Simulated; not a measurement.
```cif
data_structure
_symmetry_space_group_name_H-M 'P 1'
_symmetry_Int_Tables_number 1
_cell_length_a 3.9011
_cell_length_b 3.9011
_cell_length_c 3.9011
_cell_angle_alpha 90.000
_cell_angle_beta 90.000
_cell_angle_gamma 90.000
_cell_volume 59.37
loop_
_atom_site_label
_atom_site_type_symbol
_atom_site_fract_x
_atom_site_fract_y
_atom_site_fract_z
_atom_site_occupancy
Ca1 Ca 0.00000 0.00000 0.00000 1
Tl1 Tl 0.50000 0.50000 0.50000 1
```

Space group Pm-3m; computed without spin polarisation.

Method: DFT PBE, scalar-relativistic, plane waves, PAW.

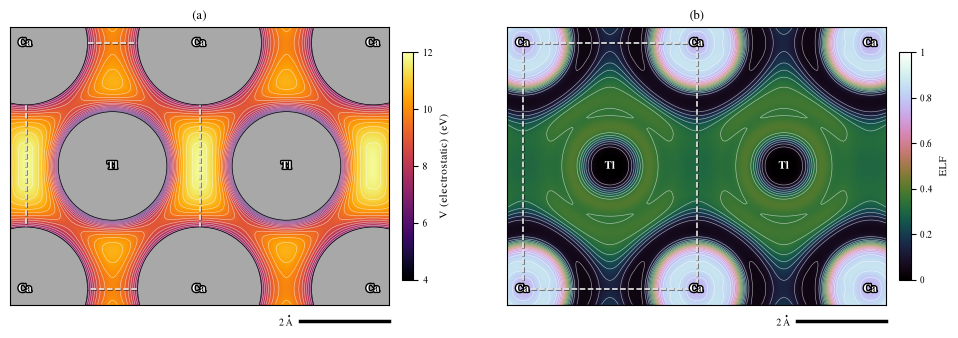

CaTl. (a) electrostatic potential (local pseudopotential plus Hartree) felt by an electron; (b) electron localisation function on the (110) plane of the conventional cell. Grey discs cover the atomic cores in the potential map.

In a PAW calculation such maps are meaningful between the atoms, not at the nuclei.

### Read the bonding off the picture.

- The section cuts through Ca and Tl sites.
- Ca–Tl (3.38 Å): the ELF is about 0.25 at the midpoint and 0.05 at its lowest between the atoms: no shared electron pair shows on this line.
- The features right at Ca lie inside the PAW spheres, where the map follows smoothed inner orbitals and isn't to be read closely.
- Outside the cores the potential energy rises away from the atoms and is highest about 1.9 Å from the nearest atoms; its zero is arbitrary.

Timing: the PBE cell relaxation behind this (2 atoms in its input) needed 5.2 s of wall time on 2 threads of Arm Neoverse V2, with a peak memory of 0.36 GiB. The command was `dft run input.yaml --threads 2 --pin off --max-ram 5120MiB --backend cpu --events-out ev --progress --plain --runs-dir out`. The host was shared, so the time is rough. The program was a development build.
